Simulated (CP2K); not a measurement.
**Geometry relaxation of BaTiO$_{3}$ (part 2 of 4)**

The same run, continued: BaTiO$_{3}$ (Amm2, 5 atoms in the cell); DFT, PBE, Gaussian and plane waves, basis DZVP-MOLOPT-SR-GTH, GTH potentials (CP2K 2026.2); 5×5×5 k-mesh. The structure derives from an entry of the Crystallography Open Database. The geometry comes from this level: r2SCAN.

Geometry of the input (Å; fractional positions):
```
3.9634  0.0000  0.0000
-0.0000  4.0531  0.0000
0.0000  0.0233  4.0531
Ba 0.0000  0.0084  0.0084
Ti 0.5000  0.5240  0.5240
O  0.0000  0.4904  0.4904
O  0.5000  0.4940  0.9801
O  0.5000  0.9801  0.4940
```

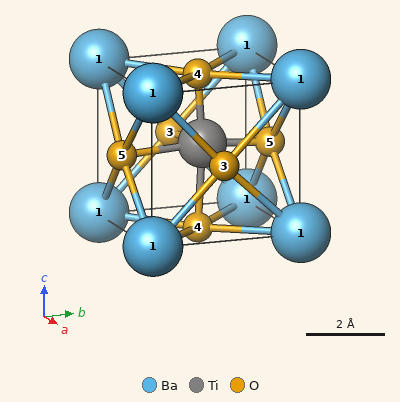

**Figure 1.** The input geometry (ball-and-stick view of the cell of the calculation, seen slightly off an axis; atoms are numbered from 1 in the order of the input).

Log, continued
```
  ------------------------------------------------------------------------------
     1 Broy./Diag. 0.30E+00    1.1     1.96255048      -132.7637629854 -1.33E+02
     2 Broy./Diag. 0.30E+00    1.5     0.37049484      -129.5332252439  3.23E+00
     3 Broy./Diag. 0.30E+00    1.5     0.03497276      -132.1738685972 -2.64E+00
     4 Broy./Diag. 0.30E+00    1.5     0.03603289      -132.1890083509 -1.51E-02
     5 Broy./Diag. 0.30E+00    1.5     0.02006121      -132.2061866079 -1.72E-02
     6 Broy./Diag. 0.30E+00    1.5     0.00973727      -132.1283038245  7.79E-02
     7 Broy./Diag. 0.30E+00    1.5     0.00294340      -132.1080339526  2.03E-02
     8 Broy./Diag. 0.30E+00    1.5     0.00062886      -132.1170931726 -9.06E-03
     9 Broy./Diag. 0.30E+00    1.5     0.00028920      -132.1226924905 -5.60E-03
    10 Broy./Diag. 0.30E+00    1.5     0.00006320      -132.1247275394 -2.04E-03
    11 Broy./Diag. 0.30E+00    1.5     0.00004715      -132.1252302377 -5.03E-04
    12 Broy./Diag. 0.30E+00    1.5     0.00003812      -132.1250648560  1.65E-04
    13 Broy./Diag. 0.30E+00    1.5     0.00000929      -132.1248898115  1.75E-04
    14 Broy./Diag. 0.30E+00    1.5     0.00000329      -132.1248837927  6.02E-06
    15 Broy./Diag. 0.30E+00    1.5     0.00000206      -132.1248927618 -8.97E-06
    16 Broy./Diag. 0.30E+00    1.5     0.00000042      -132.1248989497 -6.19E-06

  *** SCF run converged in    16 steps ***

  Electronic density on regular grids:        -39.9999999933        0.0000000067
  Core density on regular grids:               39.9999999978       -0.0000000022
  Total charge density on r-space grids:        0.0000000045
  Total charge density g-space grids:           0.0000000045

  Overlap energy of the core charge distribution:               0.00000000000034
  Self energy of the core charge distribution:               -283.71747647941447
  Core Hamiltonian energy:                                     72.84062442858223
  Hartree energy:                                             100.52057696039876
  Exchange-correlation energy:                                -21.76862385927694
  Electronic entropic energy:                                  -0.00000000000000
  Fermi energy:                                                 0.33155013464388

  Total energy:                                              -132.12489894971009
  Total energy (extrapolated to T->0):                       -132.12489894971009

 ENERGY| Total FORCE_EVAL ( QS ) energy [hartree]           -132.124892056932879

 FORCES| Atomic forces [hartree/bohr]
 FORCES|   Atom     x               y               z               |f|
 FORCES|      1 -1.72290581E-15 -4.62817264E-04 -4.60172801E-04   6.52655212E-04
 FORCES|      2 -4.83390152E-14  1.58117551E-04  1.57209481E-04   2.22970807E-04
 FORCES|      3 -4.24868664E-15 -5.88211887E-04 -5.84850014E-04   8.29483432E-04
 FORCES|      4 -1.53208127E-14  2.00174493E-03  1.31477639E-03   2.39491539E-03
 FORCES|      5 -1.05158507E-14  1.32621443E-03  1.99418418E-03   2.39491445E-03
 FORCES| Sum    -8.01472711E-14  2.43504776E-03  2.42114724E-03
 FORCES| Total atomic force                                       3.43386248E-03

 STRESS| Analytical stress tensor [bar]
 STRESS|                        x                   y                   z
 STRESS|      x        4.40975473728E+04  -8.52594807760E-09  -1.90725712513E-08
 STRESS|      y       -8.52594807760E-09   4.35619493664E+04  -2.74723650257E+02
 STRESS|      z       -1.90725712513E-08  -2.74723650257E+02   4.35650926513E+04
 STRESS| 1/3 Trace                                             4.37415297968E+04
 STRESS| Determinant                                           8.36841311601E+13

 STRESS| Eigenvectors and eigenvalues of the analytical stress tensor [bar]
 STRESS|                        1                   2                   3
 STRESS| Eigenvalues   4.32887928631E+04   4.38382491546E+04   4.40975473728E+04
 STRESS|      x           0.000000000031      0.000000000008      1.000000000000
 STRESS|      y           0.709126476306     -0.705081300704     -0.000000000016
 STRESS|      z           0.705081300704      0.709126476306     -0.000000000028

 SPGR STRESS| Symmetrized stress tensor [GPa]
 SPGR STRESS|                        x                   y                   z
 SPGR STRESS|      x        4.40975473728E+00  -8.52245446875E-34  -2.26642651387E-29
 SPGR STRESS|      y       -8.57124366909E-34   4.35619482113E+00  -2.74723643644E-02
 SPGR STRESS|      z       -2.26651173702E-29  -2.74723643644E-02   4.35650938064E+00
 SPGR STRESS| 1/3 Trace                                             4.37415297968E+00
 SPGR STRESS| Determinant                                           8.36841311601E+01

 SPGR STRESS| Eigenvectors and eigenvalues of the symmetrized stress tensor [GPa]
 SPGR STRESS|                        1                   2                   3
 SPGR STRESS| Eigenvalues   4.32887928631E+00   4.38382491546E+00   4.40975473728E+00
 SPGR STRESS|      x           0.000000000000      0.000000000000      1.000000000000
 SPGR STRESS|      y           0.709127958530     -0.705079809972     -0.000000000000
 SPGR STRESS|      z           0.705079809972      0.709127958530     -0.000000000000

 OPT| **************************************************************************
 OPT| Step number                                                              1
 OPT| Optimization method                                                   BFGS
 OPT| Total energy [hartree]                                     -132.1248920569
 OPT| Internal pressure [bar]                                   43741.5297968436
 OPT| Effective energy change [hartree]                            -0.0003050451
 OPT| Predicted energy change [hartree]                            -0.0001661619
 OPT| Scaling factor                                                0.0000000000
 OPT| Step size                                                     0.0103070893
 OPT| Trust radius                                                  0.4724315332
 OPT| Decrease in energy                                                     YES
 OPT| Used time [s]                                                       28.067
 OPT|
 OPT| Maximum step size                                             0.0103070893
 OPT| Convergence limit for maximum step size                       0.0030000000
 OPT| Maximum step size is converged                                          NO
 OPT|
 OPT| RMS step size                                                 0.0039780580
 OPT| Convergence limit for RMS step size                           0.0015000000
 OPT| RMS step size is converged                                              NO
 OPT|
 OPT| Maximum gradient                                              0.0088159073
 OPT| Convergence limit for maximum gradient                        0.0003000000
 OPT| Maximum gradient is converged                                           NO
 OPT|
 OPT| RMS gradient                                                  0.0033481238
 OPT| Convergence limit for RMS gradient                            0.0003000000
 OPT| RMS gradient is converged                                               NO
 OPT|
 OPT| Pressure deviation [bar]                                  43741.5297968436
 OPT| Pressure tolerance [bar]                                    300.0000000000
 OPT| Pressure is converged                                                   NO
 OPT| **************************************************************************
 OPT| Estimated peak process memory after this step [MiB]                    375

 --------------------------
 OPTIMIZATION STEP:      2
 --------------------------

 CELL| Volume [angstrom^3]:                                            66.825835
 CELL| Vector a [angstrom]:       3.999     0.000     0.000   |a| =     3.999219
 CELL| Vector b [angstrom]:      -0.000     4.088     0.000   |b| =     4.087785
 CELL| Vector c [angstrom]:      -0.000     0.023     4.088   |c| =     4.087785
 CELL| Angle (b,c), alpha [degree]:                                    89.677023
 CELL| Angle (a,c), beta  [degree]:                                    90.000000
 CELL| Angle (a,b), gamma [degree]:                                    90.000000
 CELL| Numerically orthorhombic:                                              NO
 CELL| Periodicity                                                           XYZ

 Extrapolation method: initial_guess

 Number of electrons:                                                         40
 Number of occupied orbitals:                                                 20
 Number of molecular orbitals:                                                31

 Number of orbital functions:                                                 79
 Number of independent orbital functions:                                     79

 SCF WAVEFUNCTION OPTIMIZATION

  ------------------------------------------------------------------------------
     1 NoMix/Diag. 0.30E+00    1.1     1.96913723      -132.6970100766 -1.33E+02
     2 Broy./Diag. 0.30E+00    1.5     0.37806220      -129.5835495690  3.11E+00
     3 Broy./Diag. 0.30E+00    1.5     0.04052449      -132.2285273508 -2.64E+00
     4 Broy./Diag. 0.30E+00    1.5     0.03433375      -132.2075129874  2.10E-02
     5 Broy./Diag. 0.30E+00    1.5     0.02293949      -132.1991695287  8.34E-03
     6 Broy./Diag. 0.30E+00    1.5     0.00942562      -132.1305871115  6.86E-02
     7 Broy./Diag. 0.30E+00    1.5     0.00251993      -132.1107772886  1.98E-02
     8 Broy./Diag. 0.30E+00    1.5     0.00051101      -132.1173626280 -6.59E-03
     9 Broy./Diag. 0.30E+00    1.5     0.00025451      -132.1231536422 -5.79E-03
    10 Broy./Diag. 0.30E+00    1.5     0.00005670      -132.1254242100 -2.27E-03
    11 Broy./Diag. 0.30E+00    1.5     0.00004050      -132.1260149523 -5.91E-04
    12 Broy./Diag. 0.30E+00    1.5     0.00004077      -132.1258435226  1.71E-04
    13 Broy./Diag. 0.30E+00    1.5     0.00000834      -132.1256558308  1.88E-04
    14 Broy./Diag. 0.30E+00    1.5     0.00000350      -132.1256506246  5.21E-06
    15 Broy./Diag. 0.30E+00    1.5     0.00000247      -132.1256562619 -5.64E-06
    16 Broy./Diag. 0.30E+00    1.5     0.00000058      -132.1256619317 -5.67E-06

  *** SCF run converged in    16 steps ***

  Electronic density on regular grids:        -39.9999999963        0.0000000037
  Core density on regular grids:               39.9999999978       -0.0000000022
  Total charge density on r-space grids:        0.0000000015
  Total charge density g-space grids:           0.0000000015

  Overlap energy of the core charge distribution:               0.00000000000019
  Self energy of the core charge distribution:               -283.71747647941447
  Core Hamiltonian energy:                                     72.70122587564404
  Hartree energy:                                             100.62238693634326
  Exchange-correlation energy:                                -21.73179826431863
  Electronic entropic energy:                                  -0.00000000000000
  Fermi energy:                                                 0.31155874485098

  Total energy:                                              -132.12566193174564
  Total energy (extrapolated to T->0):                       -132.12566193174564

 ENERGY| Total FORCE_EVAL ( QS ) energy [hartree]           -132.125653549542847

 FORCES| Atomic forces [hartree/bohr]
 FORCES|   Atom     x               y               z               |f|
 FORCES|      1 -9.27357464E-15  2.45034474E-04  2.43656844E-04   3.45558318E-04
 FORCES|      2 -5.82866894E-14  3.50777025E-03  3.48805451E-03   4.94681477E-03
 FORCES|      3 -2.49556594E-15 -1.12164176E-04 -1.11533218E-04   1.58178574E-04
 FORCES|      4 -9.73907259E-15  1.96708839E-03 -4.28213374E-03   4.71233553E-03
 FORCES|      5 -8.40376564E-15 -4.27097303E-03  1.99119715E-03   4.71233241E-03
 FORCES| Sum    -8.81986682E-14  1.33675590E-03  1.32924155E-03
 FORCES| Total atomic force                                       1.88515236E-03

 STRESS| Analytical stress tensor [bar]
 STRESS|                        x                   y                   z
 STRESS|      x        5.54148587489E+03   6.22951507669E-09  -3.50014549622E-09
 STRESS|      y        6.22951507669E-09   4.88859000682E+03   5.60334332122E+02
 STRESS|      z       -3.50014549622E-09   5.60334332122E+02   4.88228501664E+03
 STRESS| 1/3 Trace                                             5.10412029945E+03
 STRESS| Determinant                                           1.30521471669E+11

 STRESS| Eigenvectors and eigenvalues of the analytical stress tensor [bar]
 STRESS|                        1                   2                   3
 STRESS| Eigenvalues   4.32509431156E+03   5.44578071190E+03   5.54148587489E+03
 STRESS|      x           0.000000000005     -0.000000000009      1.000000000000
 STRESS|      y          -0.705114881568      0.709093085420      0.000000000010
 STRESS|      z           0.709093085420      0.705114881568      0.000000000003

 SPGR STRESS| Symmetrized stress tensor [GPa]
 SPGR STRESS|                        x                   y                   z
 SPGR STRESS|      x        5.54148587489E-01  -1.08347948469E-20  -8.93592599499E-21
 SPGR STRESS|      y       -1.08347948110E-20   4.88859613485E-01   5.60334297578E-02
 SPGR STRESS|      z       -8.93592599504E-21   5.60334297578E-02   4.88227888861E-01
 SPGR STRESS| 1/3 Trace                                             5.10412029945E-01
 SPGR STRESS| Determinant                                           1.30521471669E-01

 SPGR STRESS| Eigenvectors and eigenvalues of the symmetrized stress tensor [GPa]
 SPGR STRESS|                        1                   2                   3
 SPGR STRESS| Eigenvalues   4.32509431159E-01   5.44578071187E-01   5.54148587489E-01
 SPGR STRESS|      x           0.000000000000      0.000000000000      1.000000000000
 SPGR STRESS|      y          -0.705111004102      0.709096941111     -0.000000000000
 SPGR STRESS|      z           0.709096941111      0.705111004102     -0.000000000000

 OPT| **************************************************************************
 OPT| Step number                                                              2
 OPT| Optimization method                                                   BFGS
 OPT| Total energy [hartree]                                     -132.1256535495
 OPT| Internal pressure [bar]                                    5104.1202994505
 OPT| Effective energy change [hartree]                            -0.0007614926
 OPT| Predicted energy change [hartree]
[...]
                                     20
 Number of molecular orbitals:                                                31

 Number of orbital functions:                                                 79
 Number of independent orbital functions:                                     79

 SCF WAVEFUNCTION OPTIMIZATION

  ------------------------------------------------------------------------------
     1 Broy./Diag. 0.30E+00    1.1     1.97094103      -132.6517837055 -1.33E+02
     2 Broy./Diag. 0.30E+00    1.5     0.38201726      -129.4893772065  3.16E+00
     3 Broy./Diag. 0.30E+00    1.5     0.04850386      -132.1685725060 -2.68E+00
     4 Broy./Diag. 0.30E+00    1.5     0.03205041      -132.2056364600 -3.71E-02
     5 Broy./Diag. 0.30E+00    1.5     0.02270526      -132.2064919449 -8.55E-04
     6 Broy./Diag. 0.30E+00    1.5     0.01013101      -132.1335729795  7.29E-02
     7 Broy./Diag. 0.30E+00    1.5     0.00313139      -132.1093450792  2.42E-02
     8 Broy./Diag. 0.30E+00    1.5     0.00049448      -132.1170793155 -7.73E-03
     9 Broy./Diag. 0.30E+00    1.5     0.00026590      -132.1232771000 -6.20E-03
    10 Broy./Diag. 0.30E+00    1.5     0.00005586      -132.1259786770 -2.70E-03
    11 Broy./Diag. 0.30E+00    1.5     0.00004268      -132.1267581617 -7.79E-04
    12 Broy./Diag. 0.30E+00    1.5     0.00004064      -132.1266368976  1.21E-04
    13 Broy./Diag. 0.30E+00    1.5     0.00000962      -132.1264239341  2.13E-04
    14 Broy./Diag. 0.30E+00    1.5     0.00000408      -132.1264076271  1.63E-05
    15 Broy./Diag. 0.30E+00    1.5     0.00000285      -132.1264136624 -6.04E-06
    16 Broy./Diag. 0.30E+00    1.7     0.00000062      -132.1264225229 -8.86E-06

  *** SCF run converged in    16 steps ***

  Electronic density on regular grids:        -39.9999999932        0.0000000068
  Core density on regular grids:               39.9999999978       -0.0000000022
  Total charge density on r-space grids:        0.0000000046
  Total charge density g-space grids:           0.0000000046

  Overlap energy of the core charge distribution:               0.00000000000056
  Self energy of the core charge distribution:               -283.71747647941447
  Core Hamiltonian energy:                                     72.69969008428053
  Hartree energy:                                             100.61703951521680
  Exchange-correlation energy:                                -21.72567564300146
  Electronic entropic energy:                                  -0.00000000000000
  Fermi energy:                                                 0.34933369664508

  Total energy:                                              -132.12642252291803
  Total energy (extrapolated to T->0):                       -132.12642252291803

 ENERGY| Total FORCE_EVAL ( QS ) energy [hartree]           -132.126412929018159

 FORCES| Atomic forces [hartree/bohr]
 FORCES|   Atom     x               y               z               |f|
 FORCES|      1  9.60559125E-16 -5.99376752E-05 -5.91992947E-05   8.42441773E-05
 FORCES|      2 -3.25206461E-15  1.59015932E-04  1.58745067E-04   2.24691039E-04
 FORCES|      3 -5.99529204E-16 -7.50297394E-05 -7.41290448E-05   1.05473111E-04
 FORCES|      4  5.44608712E-15  7.79140604E-05 -1.52714464E-04   1.71441851E-04
 FORCES|      5  6.08714807E-15 -1.50461274E-04  7.92954737E-05   1.70077533E-04
 FORCES| Sum     8.64220049E-15 -4.84986958E-05 -4.80022631E-05
 FORCES| Total atomic force                                       6.82373854E-05

 STRESS| Analytical stress tensor [bar]
 STRESS|                        x                   y                   z
 STRESS|      x       -6.88229897409E+02  -1.03851417865E-08  -9.16688553247E-09
 STRESS|      y       -1.03851417865E-08  -1.10987930798E+03   1.16665785652E+03
 STRESS|      z       -9.16688553247E-09   1.16665785652E+03  -1.14020702263E+03
 STRESS| 1/3 Trace                                            -9.79438742671E+02
 STRESS| Determinant                                           6.57936584173E+07

 STRESS| Eigenvectors and eigenvalues of the analytical stress tensor [bar]
 STRESS|                        1                   2                   3
 STRESS| Eigenvalues  -2.29179956522E+03  -6.88229897409E+02   4.17132346189E+01
 STRESS|      x          -0.000000000000      1.000000000000     -0.000000000019
 STRESS|      y          -0.702496764274      0.000000000013      0.711686936921
 STRESS|      z           0.711686936921      0.000000000014      0.702496764274
```

Run time: the PBE relaxation behind this (5 atoms in its input) took 12 min on 2 threads of Arm Neoverse V1. The command was `cp2k.psmp -i run.inp`. The host was shared with other jobs, which can slow a run.
